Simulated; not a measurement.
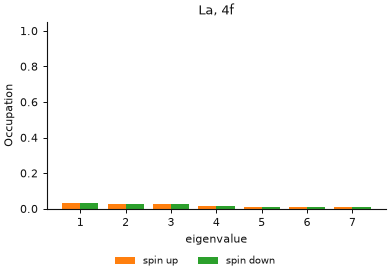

Eigenvalues of the local occupation matrix of the f shell (Löwdin-orthogonalised atomic projectors).

Calculation on LaNiO$_{3}$, space group R-3c (No. 167), 10 atoms in the cell, LaNiO3 type; a = 5.40 Å, b = 5.40 Å, c = 5.40 Å, α = 61.24°, β = 61.24°, γ = 61.24°.

Level of theory: DFT r2SCAN, scalar-relativistic, plane waves, PAW, spin-polarised, 6×6×6 k mesh, 500 eV cutoff.

How many states of the shell are filled, counting eigenvalues over 0.6?

Counting eigenvalues over 0.6 as filled, La has 0 filled f states (f⁰), 0 up and 0 down; the eigenvalues sum to 0.3. The small eigenvalues come from mixing with neighbours' orbitals.

Open shells can settle in several states, and this one need not be the lowest.

Cost: the r2SCAN single point behind this (10 atoms in its input) took 35 s of wall time on 4 threads of Arm Neoverse V2, with a peak memory of 1.1 GiB. The host was shared, and the program was a development build.
